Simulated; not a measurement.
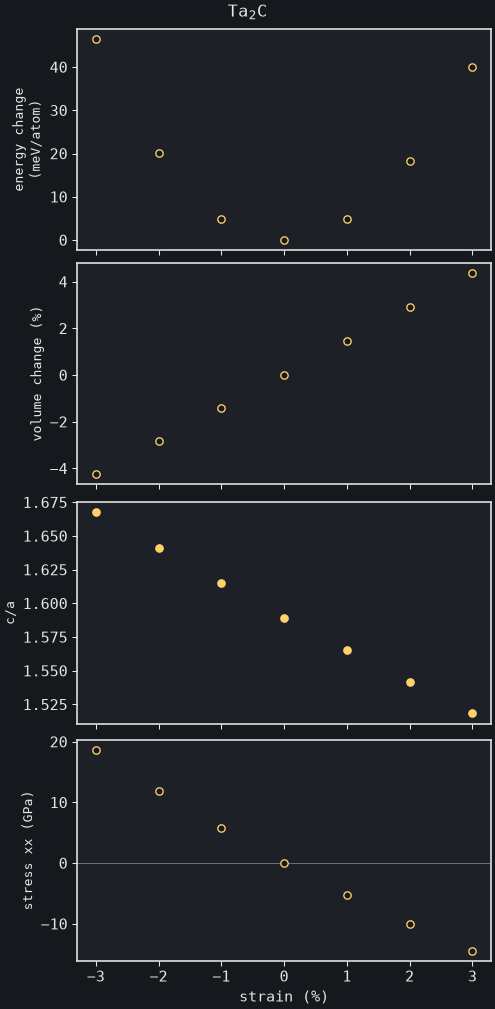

The plot gives the computed energy change, volume change, c/a and stress xx against strain for Ta₂C, space group P-3m1 (No. 164).

Structure:
```xyz
3
Lattice="3.1216 0.0000 0.0000 -1.5608 2.7034 0.0000 0.0000 0.0000 4.9616" Properties=species:S:1:pos:R:3 pbc="T T T"
Ta    0.0000    1.8023    1.2547
Ta    1.5608    0.9011    3.7069
C     0.0000    0.0000    0.0000
```

Method: energy, stress and cell of a relaxed crystal along a series of strains, atoms and what the cell freedom names relaxed within the symmetry; stress is positive in compression; plane waves with PAW datasets, Γ-centred k mesh; energies extrapolated to zero smearing. Level: PBE, no spin polarisation.

wave cutoff 420 eV; k mesh 15×15×8; occupations Gaussian; smearing width 0.1 eV; strain kind biaxial in the ab plane; cell freedom length and tilt of c free.

The stress yy equals the stress xx.

> Is the given structure stable along this path?

Yes: the energy rises on both sides of the starting structure, which is therefore a minimum along this path.

> What does the volume change do across the range?

It rises from −4.24 % at strain −3 % to 4.38 % at 3 %.

The computed values:

| strain (%) | energy change (meV/atom) | volume change (%) | c/a | stress xx (GPa) |
| --- | --- | --- | --- | --- |
| −3 | 46.51 | −4.24 | 1.6676 | 18.67 |
| −2 | 20.22 | −2.84 | 1.6409 | 11.95 |
| −1 | 4.94 | −1.42 | 1.6148 | 5.75 |
| 0 | 0.00 | 0.00 | 1.5894 | 0.02 |
| 1 | 4.77 | 1.46 | 1.5653 | −5.29 |
| 2 | 18.35 | 2.92 | 1.5414 | −10.09 |
| 3 | 40.05 | 4.38 | 1.5183 | −14.47 |

Wall time of the runs with 3 atoms in the input: PBE single point, 5.8 s; PBE cell relaxation (6 runs), 30 to 34 s each. They ran on one thread (processor not recorded). This isn't a like-for-like benchmark. The program was a development build.
